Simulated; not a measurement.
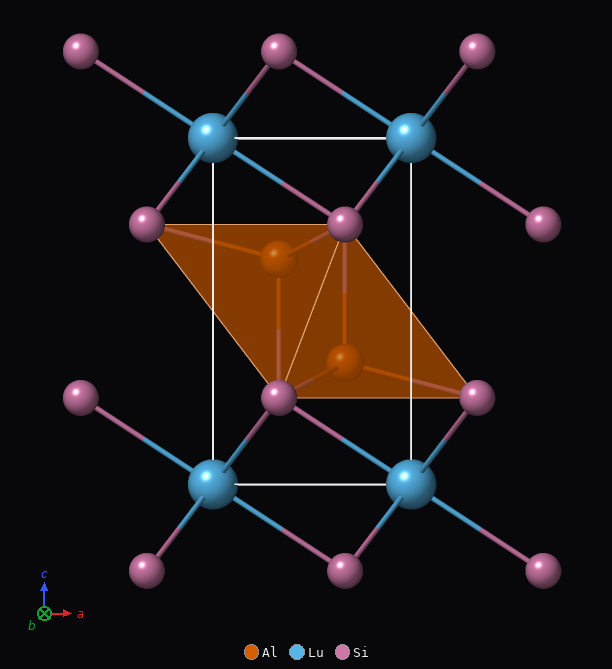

The image is a polyhedral drawing of a crystal, viewed along the b axis. Atoms at the boundary of the conventional unit cell (the box) are drawn once for each face, edge or corner they touch. Some neighbours outside the box are added.

The box has a = 4.161 Å, b = 4.161 Å, c = 6.297 Å, α = 90.00°, β = 90.00°, γ = 120.00°.

Sticks mark Al–Si up to 3.02 Å, Lu–Si up to 3.62 Å (cut-off distances).

The composition is LuAl₂Si₂.

**Give the coordination environment of Al.**

Each Al has four Si in a distorted tetrahedral arrangement at about 2.5 Å.

**What lies around Lu?**

Each Lu has six Si in an octahedral arrangement at about 2.9 Å.

**Is the bonded network molecular, chain-like, layered or three-dimensional?**

The bonds build a three-dimensional framework.

**Identify the polyhedra and their connectivity.**

The polyhedra are AlSi4 tetrahedra; they share corners and edges.

The structure comes from a structure based on an entry of the Materials Project, with elements exchanged, so it need not be a known form of the compound. Earlier steps of the study may have refined or changed the cell and positions. An electronic-structure calculation with the program was run on it.

Timing: the PBEsol single point behind this (20 atoms in its input) took 8.4 s of wall time on 8 threads of Intel Xeon, with a peak memory of 2 GiB. Launch command: `dft run input.yaml --threads 8 --pin off --max-ram 14336MiB --backend cpu --events-out ev --progress --plain --runs-dir out`. The host was shared, and the program was a development build.
